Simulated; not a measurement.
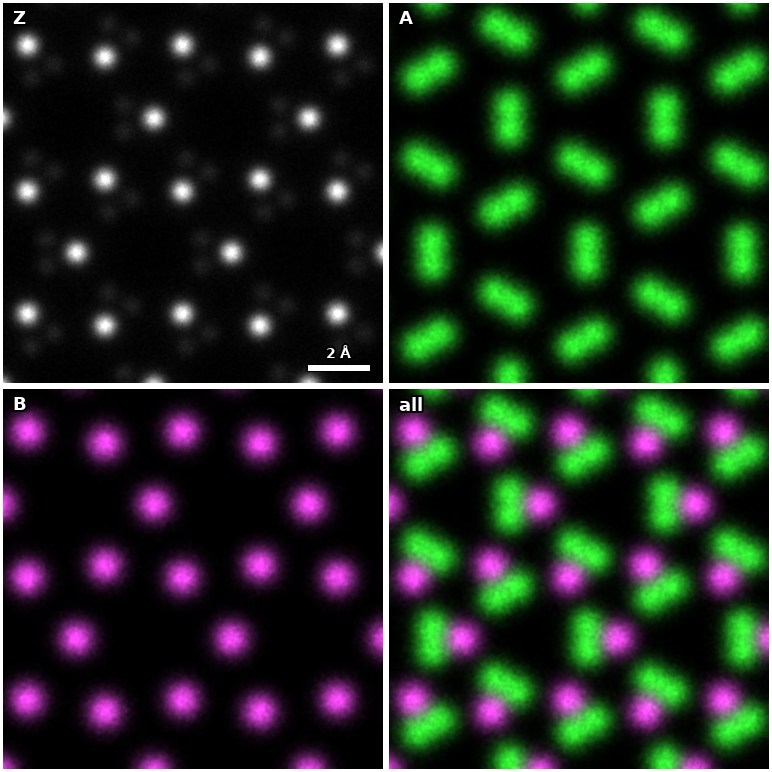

GeO₂ (P3_121, No. 152) along [001]. Panel Z: The image is simulated as a sum over atoms of Z^1.7, blurred by a 0.54 Å probe (no channelling). The probe carries 25 % of its weight in a tail 2.5 times as wide. Shot noise was added. The other panels are simulated element maps (the number of atoms of one element along the beam, blurred by 0.9 Å, with counting noise; each on its own scale, no channelling); the last overlays them. Model: coordinates from a relaxation with DFT PBE, scalar-relativistic, plane waves, PAW.

```yaml
crystal:
  lattice:
    - [5.09186, 0.00000, 0.00000]
    - [-2.54593, 4.40968, 0.00000]
    - [0.00000, 0.00000, 5.76825]
  atoms:
    - { symbol: Ge, position: [0.45560, 0.00000, 0.33333] }
    - { symbol: Ge, position: [0.00000, 0.45560, 0.66667] }
    - { symbol: Ge, position: [0.54440, 0.54440, 0.00000] }
    - { symbol: O, position: [0.39732, 0.29826, 0.24191] }
    - { symbol: O, position: [0.70174, 0.09906, 0.57525] }
    - { symbol: O, position: [0.90094, 0.60268, 0.90858] }
    - { symbol: O, position: [0.29826, 0.39732, 0.75809] }
    - { symbol: O, position: [0.09906, 0.70174, 0.42475] }
    - { symbol: O, position: [0.60268, 0.90094, 0.09142] }
```

Which element does each lettered map show?

A: O, B: Ge. The projected cell (5.09 × 5.09 Å, 120°) holds 9 columns: 6 of O and 3 of Ge. No column is shared by two of the mapped elements.

A run of the PBE cell relaxation behind this (9 atoms in its input) took 61 s on 2 threads of Arm Neoverse V1, with a peak memory of 0.43 GiB. Launch command: `dft run input.yaml --threads 2 --pin off --max-ram 5120MiB --backend cpu --events-out ev --progress --plain --runs-dir out`. The host was shared with other jobs. The program was a development build.
